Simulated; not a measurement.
Ta2C

```
CELL_PARAMETERS angstrom
5.37225 0.00000 0.00000
-2.68612 4.65250 0.00000
0.00000 0.00000 4.89208
ATOMIC_POSITIONS crystal
Ta 0.66279 0.66279 0.75178
Ta 0.00000 0.33721 0.75178
Ta 0.33721 0.00000 0.75178
Ta 0.33721 0.33721 0.24822
Ta 0.00000 0.66279 0.24822
Ta 0.66279 0.00000 0.24822
C 0.66667 0.33333 0.50000
C 0.33333 0.66667 0.50000
C 0.00000 0.00000 0.00000
```

Space group P-31m.

Computed with an electronic-structure code, DFT PBEsol, scalar-relativistic, plane waves, PAW.

In a PAW calculation such maps are meaningful between the atoms, not at the nuclei.

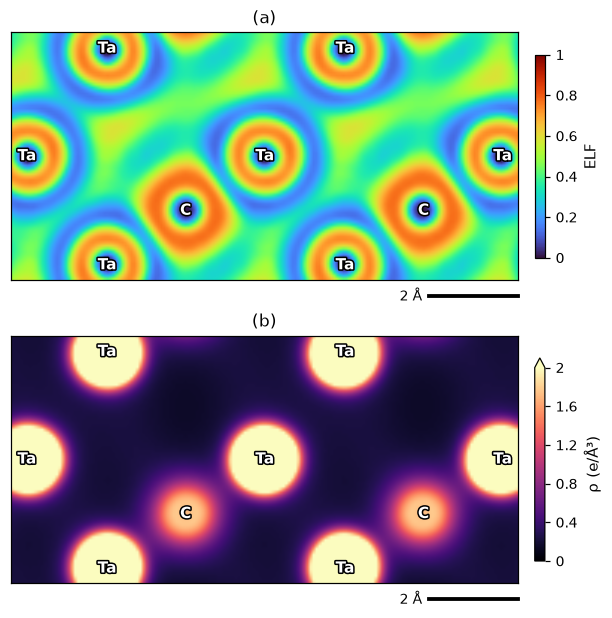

Figure 1. (a) electron localisation function; (b) valence pseudo-density on the (100) plane of the conventional cell.

> What does the map show?

- The plane passes through Ta and C nuclei.
- Ta–C (2.16 Å): the density is about 0.65 e/Å³ at the midpoint; the ELF peaks at about 0.75 in the valence shell of C, 0.7 Å from its nucleus, and is about 0.25 at the midpoint.
- Ta–Ta (3.06 Å): ρ is about 0.26 e/Å³ halfway; the ELF is about 0.30 at the midpoint.
- Between the atoms the lowest density in this plane is 0.15 e/Å³.
- The features right at Ta lie inside the PAW spheres, where the map follows smoothed inner orbitals and isn't to be read closely.

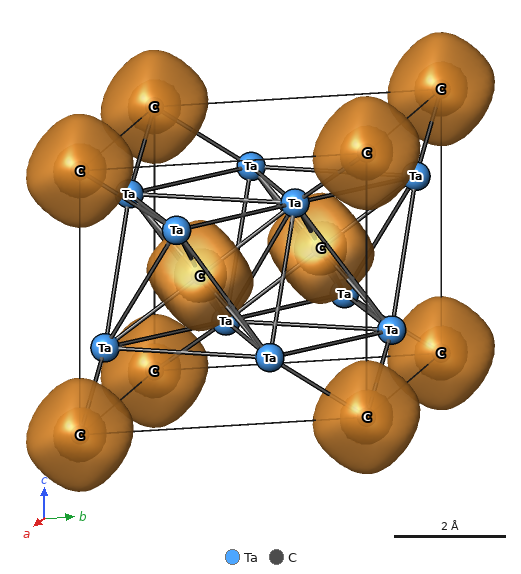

Figure 2. Isosurface of the electron localisation function at 0.65 (orange), seen slightly off an axis. Core shells and regions of very low density are left out. Sticks mark near contacts.

> Where are the electrons localised?

The ELF exceeds this value in three regions wrapped around C (the valence shell of each), counted in one cell of 9 atoms. Any copies at cell faces, edges or corners count once.


 Ta–Ta (2.99 Å): the ELF is about 0.45 at the midpoint.

> Metal or insulator at this level of theory?

It has no gap at the Fermi level at this level of theory.

Timing: the PBEsol cell relaxation behind this (9 atoms in its input) needed 1.9 min of wall time on 2 threads of virtual AMD Turin (Zen 5), with a peak memory of 0.89 GiB. Command: `dft run input.yaml --threads 2 --pin off --max-ram 5120MiB --backend cpu --events-out ev --progress --plain --runs-dir out`. The host was shared, so the time is rough. The program was a development build.
